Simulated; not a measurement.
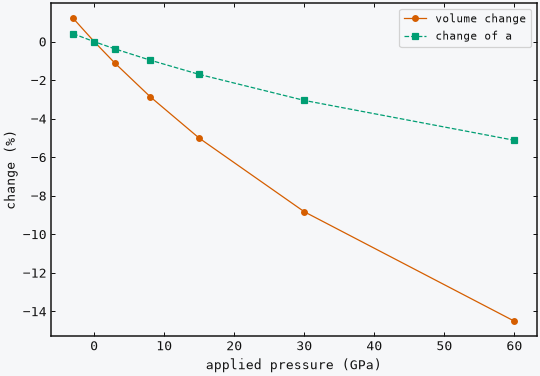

The picture above shows the volume change and change of a against applied pressure for Rh, space group P6_3/mmc (No. 194).

Cell as given: a = 2.711 Å, b = 2.711 Å, c = 8.843 Å, α = 90.00°, β = 90.00°, γ = 120.00°; 4 atoms.

Calculation: volume, enthalpy and cell of a crystal along a series of hydrostatic pressures at zero temperature, keeping its symmetry; changes are against the given cell; the k mesh follows the cell and the gap; plane waves with PAW datasets, Γ-centred k mesh. Level: PBE, no spin polarisation.

```json
{"setting": "wave cutoff", "value": "420 eV"}
{"setting": "occupations", "value": "Gaussian"}
{"setting": "k mesh at zero pressure", "value": "18×18×6"}
{"setting": "smearing width at zero pressure", "value": "0.1 eV"}
```

The change of b equals the change of a.

Q: How does the volume change vary with applied pressure?

A: It falls from 1.21 % at applied pressure −3 GPa to −14.51 % at 60 GPa.

Q: How does the change of a vary with applied pressure?

A: It falls from 0.41 % at applied pressure −3 GPa to −5.12 % at 60 GPa.

Q: Is there a gap?

A: No, the levels on the k mesh show a metal at every point.

Timing: 7 timed runs behind this (inputs of 4 atoms) needed 40 to 85 s of wall time each (median 47 s), on one thread of Arm Neoverse V2 or Intel Xeon Platinum 8488C (Sapphire Rapids). For example: PBE cell relaxation, 85 s. The hosts were shared, so the times are rough. The program was a development build.
